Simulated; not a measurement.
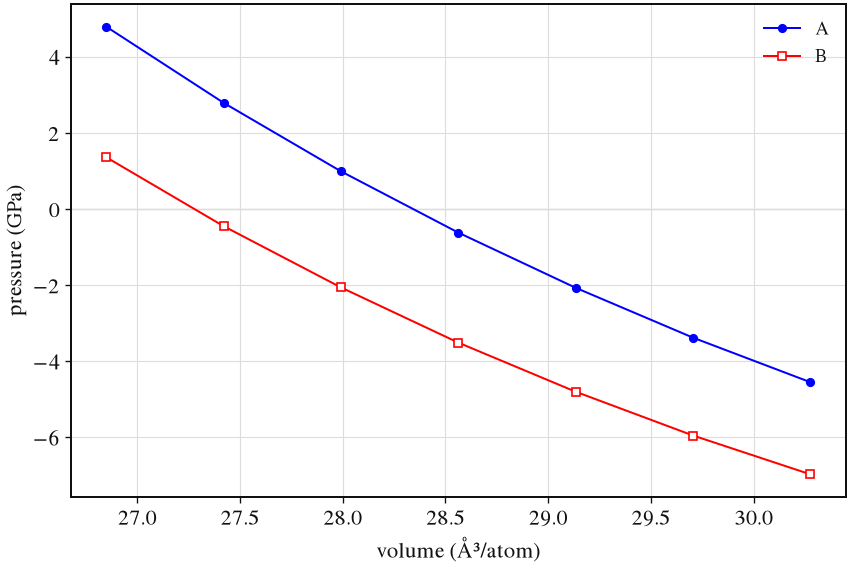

Plotted: pressure against volume, with one curve for each functional, for NbTe₂ (space group P-3m1). The labels are replaced by letters. In alphabetical order the cases are: PBEsol; r2SCAN.

Method: plane-wave DFT, no spin polarisation; energies at scaled volumes of the given cell, shape and fractions fixed, counted from the fit's minimum, third-order Birch-Murnaghan fit. All runs: no spin polarisation.

```csv
setting,value
k mesh,8×8×4
occupations,Fermi–Dirac
smearing width,0.05 eV
potentials,built-in PAW
```

Which letter stands for which functional?

Answer. A: r2SCAN; B: PBEsol.

Caveats: the atomic fractions, and in a volume scan the shape, are frozen while scaling, which makes layered, chain and framework solids too stiff.

Cost: 16 timed runs behind this (inputs of 3 atoms) took 3.2 to 61 s of wall time each (median 7.2 s), on one thread of Intel Xeon at 2.3 GHz. The hosts were shared, so the times are rough. The program was a development build.
